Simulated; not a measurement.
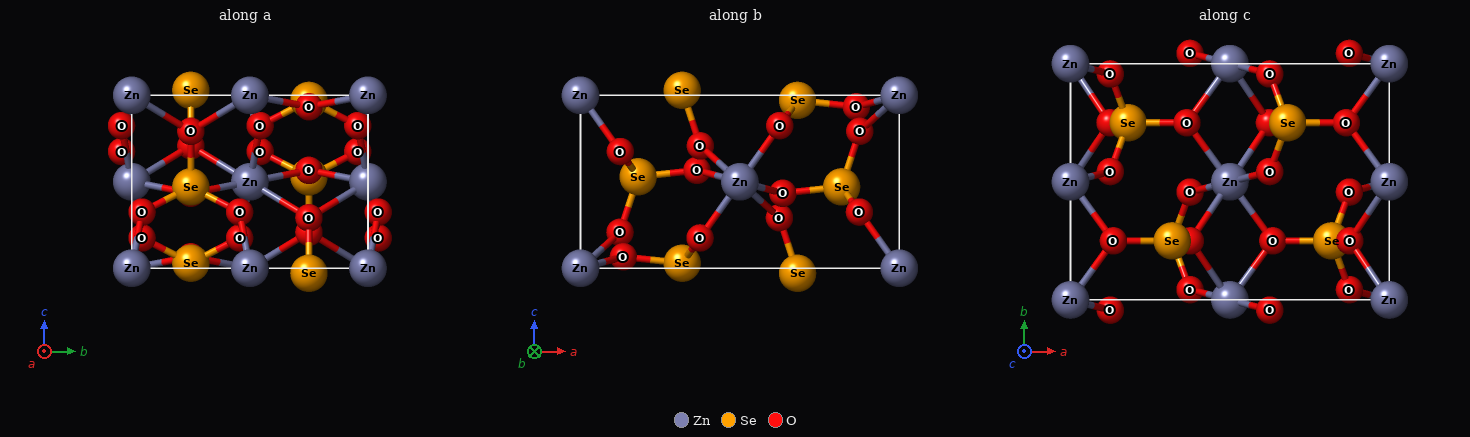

Drawn in the ball-and-stick manner and seen along the a axis, along the b axis and along the c axis. The conventional unit cell is drawn as a box.

Edges and angles: a = 9.063 Å, b = 6.715 Å, c = 4.916 Å, α = 90.00°, β = 90.00°, γ = 90.00°.

The composition is ZnSeO4.

Question: Which atoms are bonded to Se?

Answer: Each Se has four O in a distorted tetrahedral arrangement at about 1.6 Å.

Question: What are the neighbours of Zn?

Answer: Each Zn has six O in a distorted octahedral arrangement at about 2.0 to 2.3 Å.

Question: Describe the bonded network.

Answer: The bonds build a three-dimensional framework.

The structure comes from a structure listed in the Materials Project. Earlier steps of the study may have refined or changed the cell and positions. It went into a calculation with the program.

At this level of theory the cell isn't at rest (compressed, at 6 GPa), so its distances can differ from those at equilibrium, the more so the softer the solid.

Cost: the run behind this (24 atoms in its input) took 53 s of wall time on one thread of Arm Neoverse V1. Command: `dft run input.yaml --threads 1 --pin off --max-ram 2560MiB --backend cpu --events-out ev --progress --plain --runs-dir out`. The host was shared, so the time is rough. The program was a development build.
